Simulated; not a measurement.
**Geometry relaxation of TiPbO₃ (part 1 of 3)**

The run: geometry relaxation of TiPbO₃ (slab, 15 atoms in the cell). Method and program: DFT PBEsol, scalar-relativistic, plane waves, PAW, no spin polarisation.

The structure derives from an entry of the Crystallography Open Database. The input holds or restrains some coordinates. It belongs to a series of runs on one base structure; here: clean slab, lower half held.

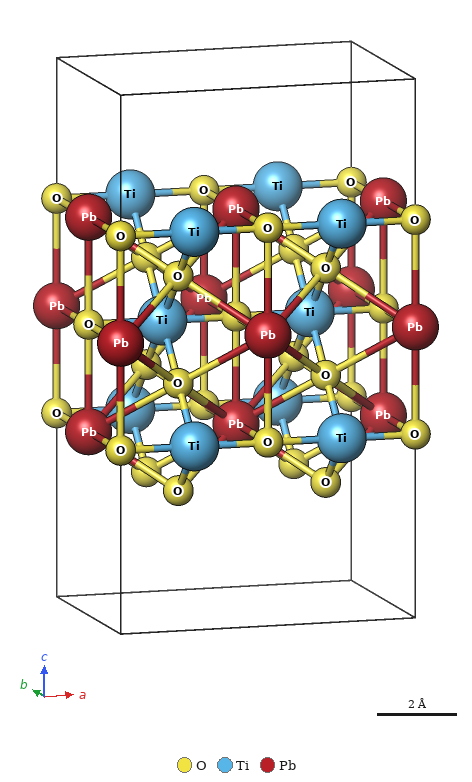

Figure 1. The structure as given in the input (ball-and-stick view of the 2 × 1 repeat of the cell, with the vacuum cut short, seen slightly off an axis). An atom can appear more than once, as a periodic image.

Key numbers:

```tsv
quantity	value
outcome	converged under the restraints of the input
electrons treated	132
free energy	−47739.3290 eV
work function, top face	2.80 eV
work function, bottom face	8.65 eV
Fermi energy	0.615 eV
gap on the k-point mesh	none (metallic)
final volume	519.82 Å³
work function (upper face)	2.80 eV
largest force (length of the vector) at the end, held atoms and coordinates included	9.229 eV/Å
hardware	2 threads of Intel Xeon @ 2.50GHz (Skylake/Cascade Lake), 189 GiB of memory available, shared host
wall time	12 min (CPU time 24 min)
peak memory	1.1 GiB
```

Notes:

Warnings of the run: the exchange-correlation potential is rough where the density is thin. Spin–orbit coupling is left out, which matters for Pb.

The input:
```yaml
crystal:
  lattice:
    - [3.9193288079, 0.0, 0.0]
    - [0.0, 5.5427679555, 0.0]
    - [0.0, 0.0, 23.9284599444]
  atoms:
    - { symbol: O, position: [0.5, 0.25, 0.3552255356] }
    - { symbol: O, position: [0.5, 0.75, 0.3552255356] }
    - { symbol: Ti, position: [0.5, 0.0, 0.4131353214] }
    - { symbol: Pb, position: [0.0, 0.5, 0.4131353214] }
    - { symbol: O, position: [0.0, 0.0, 0.4131353214] }
    - { symbol: O, position: [0.5, 0.75, 0.4710451071] }
    - { symbol: O, position: [0.5, 0.25, 0.4710451071] }
    - { symbol: Ti, position: [0.5, 0.5, 0.5289548929] }
    - { symbol: Pb, position: [0.0, 0.0, 0.5289548929] }
    - { symbol: O, position: [0.0, 0.5, 0.5289548929] }
    - { symbol: O, position: [0.5, 0.25, 0.5868646786] }
    - { symbol: O, position: [0.5, 0.75, 0.5868646786] }
    - { symbol: Ti, position: [0.5, 0.0, 0.6447744644] }
    - { symbol: Pb, position: [0.0, 0.5, 0.6447744644] }
    - { symbol: O, position: [0.0, 0.0, 0.6447744644] }
basis:
  ecutwfc: 420
kpoints:
  mp_grid: { grid: [7, 5, 1] }
hamiltonian:
  xc: pbesol
scf:
  occupations: { method: gaussian, width: 0.05 }
output:
  forces: true
  eigenvalues: true
  write_density: true
  write_potential: true
  elf: true
  volumetric_format: npy
relax:
  adjacent_minimum: "off"
  f_tol: 0.03
  max_steps: 70
  constraints: [{ sites: [0, 1, 2, 3, 4, 5, 6] }]
efield:
  axis: 3
  dipole_correction: true
  ramp_width: 0.04
```

Command:
```bash
dft run input.yaml --threads 2 --pin off --max-ram 5120MiB --backend cpu --events-out ev --progress --plain --runs-dir out
```

The program's output:
```
Engine: dft, x86_64-unknown-linux-gnu
Pseudopotentials: kind: paw
Pseudopotential: O, paw, valence charge 6, recommended cutoff 420 eV (normal), O.paw
Pseudopotential: Ti, paw, valence charge 12, recommended cutoff 420 eV (normal), Ti.paw
Pseudopotential: Pb, paw, valence charge 14, recommended cutoff 420 eV (normal), Pb.paw
Functional definition: PBEsol
  exchange = pbesol_x
  correlation = pbesol_c
Crystal: 15 atoms, lattice volume = 519.820 Å³
Basis set: ecut = 420 eV, 10225 PW (Γ), exchange–correlation on 54×80×320 points (8 copies of the dense FFT grid, shifted against one another)
Bands: 81, of which v1, the nominal top of the filled ones, is band 66 counted from 1 (65 counted from 0)
Symmetry: 4 space group operations
Space group: Pmm2 (ITA 25), of the structure as read, at distance tolerance 8.0e-5 Å
k-points: 12 of 35
Non-local potential: O, projectors of the file, l = 0: 2, l = 1: 2, l = 2: 1
Non-local potential: Ti, projectors of the file, l = 0: 3, l = 1: 2, l = 2: 3, l = 3: 1
Non-local potential: Pb, projectors of the file, l = 0: 2, l = 1: 2, l = 2: 2, l = 3: 2
PAW form: soft (Blöchl's): semilocal exchange-correlation on the pseudo side does not see the compensation charge
PAW frozen core: O, regenerated for the run's functional, and the local potential with it (the file was generated under x = pbe(κ = 0.804, μ = 0.2195149727645171), c = pbe(β = 0.06672455060314922))
PAW frozen core: Ti, regenerated for the run's functional, and the local potential with it (the file was generated under x = pbe(κ = 0.804, μ = 0.2195149727645171), c = pbe(β = 0.06672455060314922))
PAW frozen core: Pb, regenerated for the run's functional, and the local potential with it (the file was generated under x = pbe(κ = 0.804, μ = 0.2195149727645171), c = pbe(β = 0.06672455060314922))
PAW one-centre angular grid: O, 110 points (default); XC on 64 Gauss nodes
PAW one-centre angular grid: Ti, 590 points (default); XC on 64 Gauss nodes
PAW one-centre angular grid: Pb, 590 points (default); XC on 64 Gauss nodes
Initial density: superposition of atomic densities (neutral atoms: chi_scale 0, normalization atom), corrected by the library's trained network
Initial wavefunctions: pseudopotential atomic-orbital guess
Functional: x = pbesol(κ = 0.804, μ = 0.12345679012345678), c = pbesol(β = 0.046)
SCF iter   1: F=—  HF=-47737.422564 eV  |F-HF|=—  |Δ(HF+E_count)|=         —  Δρ=1.49e-2  dr2=1.53e0  ethr=1.77e-3  p=0.693 e·Å  D=2.41e-1 V/Å  ΔV_dip=-5.77 eV  dr2_dipole=3.19e-1  V_vac-E_F(+/−)=2.93/8.70 eV  ⟨swp⟩=7.9  Hψ=4546  notcnv=0  defer=4
efield: sawtooth ramp at fractional position 0.9800 (placed from the atoms, in the widest stretch of the axis that holds none; the zero of the levels goes with the place), width 0.0400; the density the first Hamiltonian is built on has a dipole p = 0.693 e·Å; the dipole correction subtracts the counter field D = 2.41e-1 V/Å, which shifts the + side's vacuum level by -5.77 eV against the − side's; the planar-averaged density in the ramp window peaks in size at 1.7e-5 e/Å³
preconditioner: auto → LDOS  [metal: Δε(μ)=0.008 eV  Ē_g=11.601 eV  σ=0.050 eV  W_gap=0.09  n_scr=96 (ndim 8)  ℏωp=16.9 eV  f_vac=0.588  D(μ)=10.06/eV (n_scr^D=50)  β→1.0]
SCF iter   2: F=—  HF=-47737.448192 eV  |F-HF|=—  |Δ(HF+E_count)|=   2.56e-2  Δρ=1.96e-2  dr2=1.33e0  ethr=1.16e-3  p=0.660 e·Å  D=2.30e-1 V/Å  ΔV_dip=-5.50 eV  dr2_dipole=4.14e-2  V_vac-E_F(+/−)=3.28/8.78 eV  ⟨swp⟩=2.7  Hψ=1896  notcnv=0  defer=90
SCF iter   3: F=—  HF=-47737.238324 eV  |F-HF|=—  |Δ(HF+E_count)|=   2.10e-1  Δρ=5.09e-3  dr2=3.68e-1  ethr=1.01e-3  p=0.670 e·Å  D=2.33e-1 V/Å  ΔV_dip=-5.58 eV  dr2_dipole=1.28e-1  V_vac-E_F(+/−)=3.19/8.77 eV  ⟨swp⟩=2.0  Hψ=1454  notcnv=0  defer=90
SCF iter   4: F=—  HF=-47737.231323 eV  |F-HF|=—  |Δ(HF+E_count)|=   7.00e-3  Δρ=2.93e-3  dr2=1.28e-1  ethr=2.78e-4  p=0.668 e·Å  D=2.33e-1 V/Å  ΔV_dip=-5.56 eV  dr2_dipole=3.70e-2  V_vac-E_F(+/−)=3.20/8.77 eV  ⟨swp⟩=2.3  Hψ=1210  notcnv=0  defer=73
SCF iter   5: F=—  HF=-47737.232284 eV  |F-HF|=—  |Δ(HF+E_count)|=   9.61e-4  Δρ=2.53e-3  dr2=4.24e-2  ethr=9.67e-5  p=0.666 e·Å  D=2.32e-1 V/Å  ΔV_dip=-5.55 eV  dr2_dipole=2.72e-3  V_vac-E_F(+/−)=3.23/8.78 eV  ⟨swp⟩=2.0  Hψ=1329  notcnv=0  defer=73
SCF iter   6: F=—  HF=-47737.228942 eV  |F-HF|=—  |Δ(HF+E_count)|=   3.34e-3  Δρ=1.24e-3  dr2=1.64e-2  ethr=3.21e-5  p=0.668 e·Å  D=2.32e-1 V/Å  ΔV_dip=-5.56 eV  dr2_dipole=1.56e-6  V_vac-E_F(+/−)=3.22/8.78 eV  ⟨swp⟩=2.1  Hψ=1530  notcnv=0  defer=73
SCF iter   7: F=—  HF=-47737.228202 eV  |F-HF|=—  |Δ(HF+E_count)|=   7.40e-4  Δρ=9.38e-4  dr2=8.47e-3  ethr=1.24e-5  p=0.669 e·Å  D=2.33e-1 V/Å  ΔV_dip=-5.58 eV  dr2_dipole=3.19e-5  V_vac-E_F(+/−)=3.20/8.78 eV  ⟨swp⟩=1.4  Hψ=1103  notcnv=0  defer=73
SCF iter   8: F=—  HF=-47737.227548 eV  |F-HF|=—  |Δ(HF+E_count)|=   6.54e-4  Δρ=4.30e-4  dr2=1.33e-3  ethr=6.42e-6  p=0.672 e·Å  D=2.34e-1 V/Å  ΔV_dip=-5.60 eV  dr2_dipole=8.96e-8  V_vac-E_F(+/−)=3.18/8.78 eV  ⟨swp⟩=2.2  Hψ=1149  notcnv=0  defer=73
SCF iter   9: F=—  HF=-47737.227714 eV  |F-HF|=—  |Δ(HF+E_count)|=   1.66e-4  Δρ=3.49e-4  dr2=1.08e-3  ethr=1.01e-6  p=0.673 e·Å  D=2.34e-1 V/Å  ΔV_dip=-5.60 eV  dr2_dipole=1.55e-4  V_vac-E_F(+/−)=3.18/8.78 eV  ⟨swp⟩=2.1  Hψ=1486  notcnv=0  defer=73
SCF iter  10: F=—  HF=-47737.227714 eV  |F-HF|=—  |Δ(HF+E_count)|=   2.57e-8  Δρ=1.95e-4  dr2=2.63e-4  ethr=8.21e-7  p=0.672 e·Å  D=2.34e-1 V/Å  ΔV_dip=-5.60 eV  dr2_dipole=5.13e-7  V_vac-E_F(+/−)=3.18/8.78 eV  ⟨swp⟩=1.9  Hψ=1176  notcnv=0  defer=73
SCF iter  11: F=—  HF=-47737.227721 eV  |F-HF|=—  |Δ(HF+E_count)|=   6.76e-6  Δρ=1.10e-4  dr2=9.70e-5  ethr=1.99e-7  p=0.672 e·Å  D=2.34e-1 V/Å  ΔV_dip=-5.60 eV  dr2_dipole=7.84e-6  V_vac-E_F(+/−)=3.18/8.78 eV  ⟨swp⟩=2.1  Hψ=1082  notcnv=0  defer=73
SCF iter  12: F=-47737.227738 eV  HF=-47737.227741 eV  |F-HF|=3.27e-6  |Δ(HF+E_count)|=   2.05e-5  Δρ=4.37e-5  dr2=1.37e-5  ethr=1.70e-8  p=0.671 e·Å  D=2.34e-1 V/Å  ΔV_dip=-5.59 eV  dr2_dipole=3.43e-8  V_vac-E_F(+/−)=3.18/8.78 eV  ⟨swp⟩=22.7  Hψ=11063  notcnv=0
SCF 1 converged in 12 iterations: F = -47737.227738 eV  dr2 = 1.37e-5
  greatest PAW one-centre occupation: 0.999 electrons in one spin orbital (limit 2), on the Ti atom at site 2 (counted from 0), in its partial waves of l = 0
relax step   1: F+E_penalty+E_count = -47737.22773808 eV  Δ(F+E_penalty+E_count) = +0.000e0 eV  max|allowed force component| = 4.366e0 eV/Å  Δτ_max = 0.0000 Å  (12 SCF iters, dr2 threshold 2.25e-5 eV, accepted)
Initial density: handed on by an earlier stage of this run
Initial wavefunctions: those handed on with the density
iter 1 solved again at ethr=2.84e-3 eV; its pass at ethr=3.10e-3 eV (dr2=3.75e0 eV) is discarded
SCF iter   1: F=—  HF=-47738.397924 eV  |F-HF|=—  |Δ(HF+E_count)|=         —  Δρ=1.14e-2  dr2=3.27e0  ethr=2.84e-3  p=0.671 e·Å  D=2.34e-1 V/Å  ΔV_dip=-5.59 eV  dr2_dipole=1.23e0  V_vac-E_F(+/−)=3.13/8.73 eV  ⟨swp⟩=1.1  Hψ=3849  notcnv=0  defer=33
efield: sawtooth ramp at fractional position 0.9800 (handed on by an earlier solve), width 0.0400; the density the first Hamiltonian is built on has a dipole p = 0.671 e·Å; the dipole correction subtracts the counter field D = 2.34e-1 V/Å, which shifts the + side's vacuum level by -5.59 eV against the − side's; the planar-averaged density in the ramp window peaks in size at 3.1e-6 e/Å³
preconditioner: auto → LDOS  [metal: Δε(μ)=0.020 eV  Ē_g=11.748 eV  σ=0.050 eV  W_gap=0.22  n_scr=96 (ndim 8)  ℏωp=16.9 eV  f_vac=0.592  D(μ)=8.89/eV (n_scr^D=44)  β→1.0]
SCF iter   2: F=—  HF=-47738.340131 eV  |F-HF|=—  |Δ(HF+E_count)|=   5.78e-2  Δρ=1.25e-2  dr2=2.04e0  ethr=2.47e-3  p=0.692 e·Å  D=2.41e-1 V/Å  ΔV_dip=-5.77 eV  dr2_dipole=5.79e-1  V_vac-E_F(+/−)=3.06/8.82 eV  ⟨swp⟩=2.1  Hψ=1200  notcnv=0  defer=34
SCF iter   3: F=—  HF=-47738.299107 eV  |F-HF|=—  |Δ(HF+E_count)|=   4.10e-2  Δρ=2.65e-3  dr2=2.72e-2  ethr=1.55e-3  p=0.687 e·Å  D=2.39e-1 V/Å  ΔV_dip=-5.72 eV  dr2_dipole=1.95e-3  V_vac-E_F(+/−)=3.06/8.78 eV  ⟨swp⟩=2.1  Hψ=1222  notcnv=0  defer=74
SCF iter   4: F=—  HF=-47738.300222 eV  |F-HF|=—  |Δ(HF+E_count)|=   1.11e-3  Δρ=1.01e-3  dr2=8.45e-3  ethr=2.06e-5  p=0.687 e·Å  D=2.39e-1 V/Å  ΔV_dip=-5.72 eV  dr2_dipole=1.58e-4  V_vac-E_F(+/−)=3.07/8.79 eV  ⟨swp⟩=2.8  Hψ=1617  notcnv=0  defer=75
SCF iter   5: F=—  HF=-47738.301686 eV  |F-HF|=—  |Δ(HF+E_count)|=   1.46e-3  Δρ=6.87e-4  dr2=5.30e-3  ethr=6.40e-6  p=0.686 e·Å  D=2.39e-1 V/Å  ΔV_dip=-5.72 eV  dr2_dipole=5.75e-5  V_vac-E_F(+/−)=3.08/8.80 eV  ⟨swp⟩=2.2  Hψ=1332  notcnv=0  defer=75
SCF iter   6: F=—  HF=-47738.301844 eV  |F-HF|=—  |Δ(HF+E_count)|=   1.59e-4  Δρ=4.64e-4  dr2=2.02e-3  ethr=4.02e-6  p=0.686 e·Å  D=2.39e-1 V/Å  ΔV_dip=-5.72 eV  dr2_dipole=2.31e-4  V_vac-E_F(+/−)=3.09/8.80 eV  ⟨swp⟩=2.0  Hψ=1138  notcnv=0  defer=75
SCF iter   7: F=—  HF=-47738.301930 eV  |F-HF|=—  |Δ(HF+E_count)|=   8.54e-5  Δρ=2.73e-4  dr2=8.39e-4  ethr=1.53e-6  p=0.686 e·Å  D=2.39e-1 V/Å  ΔV_dip=-5.71 eV  dr2_dipole=1.43e-4  V_vac-E_F(+/−)=3.10/8.81 eV  ⟨swp⟩=2.0  Hψ=1141  notcnv=0  defer=75
SCF iter   8: F=—  HF=-47738.301953 eV  |F-HF|=—  |Δ(HF+E_count)|=   2.32e-5  Δρ=1.18e-4  dr2=1.59e-4  ethr=6.35e-7  p=0.685 e·Å  D=2.38e-1 V/Å  ΔV_dip=-5.71 eV  dr2_dipole=2.66e-5  V_vac-E_F(+/−)=3.10/8.81 eV  ⟨swp⟩=2.0  Hψ=1102  notcnv=0  defer=75
SCF iter   9: F=-47738.301995 eV  HF=-47738.302009 eV  |F-HF|=1.39e-5  |Δ(HF+E_count)|=   5.59e-5  Δρ=4.64e-5  dr2=2.30e-5  ethr=7.58e-8  p=0.685 e·Å  D=2.38e-1 V/Å  ΔV_dip=-5.70 eV  dr2_dipole=6.63e-6  V_vac-E_F(+/−)=3.11/8.81 eV  ⟨swp⟩=22.7  Hψ=11541  notcnv=0
SCF 2 converged in 9 iterations: F = -47738.301995 eV  dr2 = 2.30e-5
[... from here on the iterations of each SCF are left out, up to the last one ...]
relax step   2: F+E_penalty+E_count = -47738.30199508 eV  Δ(F+E_penalty+E_count) = -1.074e0 eV  max|allowed force component| = 3.794e0 eV/Å  Δτ_max = 0.1959 Å  (9 SCF iters, dr2 threshold 1.00e-4 eV, accepted)
efield: sawtooth ramp at fractional position 0.9800 (handed on by an earlier solve), width 0.0400; the density the first Hamiltonian is built on has a dipole p = 0.685 e·Å; the dipole correction subtracts the counter field D = 2.38e-1 V/Å, which shifts the + side's vacuum level by -5.70 eV against the − side's; the planar-averaged density in the ramp window peaks in size at 1.4e-6 e/Å³
preconditioner: auto → LDOS  [metal: Δε(μ)=0.036 eV  Ē_g=12.060 eV  σ=0.050 eV  W_gap=0.38  n_scr=96 (ndim 8)  ℏωp=16.9 eV  f_vac=0.596  D(μ)=9.24/eV (n_scr^D=48)  β→1.0]
SCF 3 converged in 9 iterations: F = -47738.879424 eV  dr2 = 1.50e-5
relax step   3: F+E_penalty+E_count = -47738.87942362 eV  Δ(F+E_penalty+E_count) = -5.774e-1 eV  max|allowed force component| = 3.432e0 eV/Å  Δτ_max = 0.1948 Å  (9 SCF iters, dr2 threshold 1.00e-4 eV, accepted)
efield: sawtooth ramp at fractional position 0.9800 (handed on by an earlier solve), width 0.0400; the density the first Hamiltonian is built on has a dipole p = 0.695 e·Å; the dipole correction subtracts the counter field D = 2.42e-1 V/Å, which shifts the + side's vacuum level by -5.79 eV against the − side's; the planar-averaged density in the ramp window peaks in size at 2.3e-6 e/Å³
preconditioner: auto → LDOS  [metal: Δε(μ)=0.051 eV  Ē_g=12.118 eV  σ=0.050 eV  W_gap=0.48  n_scr=96 (ndim 8)  ℏωp=16.9 eV  f_vac=0.593  D(μ)=6.36/eV (n_scr^D=24)  β→1.0]
SCF 4 converged in 9 iterations: F = -47739.188894 eV  dr2 = 2.59e-6
relax step   4: F+E_penalty+E_count = -47739.18889397 eV  Δ(F+E_penalty+E_count) = -3.095e-1 eV  max|allowed force component| = 1.080e0 eV/Å  Δτ_max = 0.1953 Å  (9 SCF iters, dr2 threshold 1.00e-4 eV, accepted)
efield: sawtooth ramp at fractional position 0.9800 (handed on by an earlier solve), width 0.0400; the density the first Hamiltonian is built on has a dipole p = 0.682 e·Å; the dipole correction subtracts the counter field D = 2.38e-1 V/Å, which shifts the + side's vacuum level by -5.68 eV against the − side's; the planar-averaged density in the ramp window peaks in size at 2.9e-6 e/Å³
preconditioner: auto → LDOS  [insulator: Δε(μ)=0.145 eV  Ē_g=12.081 eV  σ=0.050 eV  W_gap=0.87  n_scr=96 (ndim 8)  ℏωp=16.9 eV  f_vac=0.597  D(μ)=2.93/eV (n_scr^D=6)  ε∞_Penn≈3.0  β→1.0]
SCF 5 converged in 8 iterations: F = -47739.285753 eV  dr2 = 1.09e-5
```
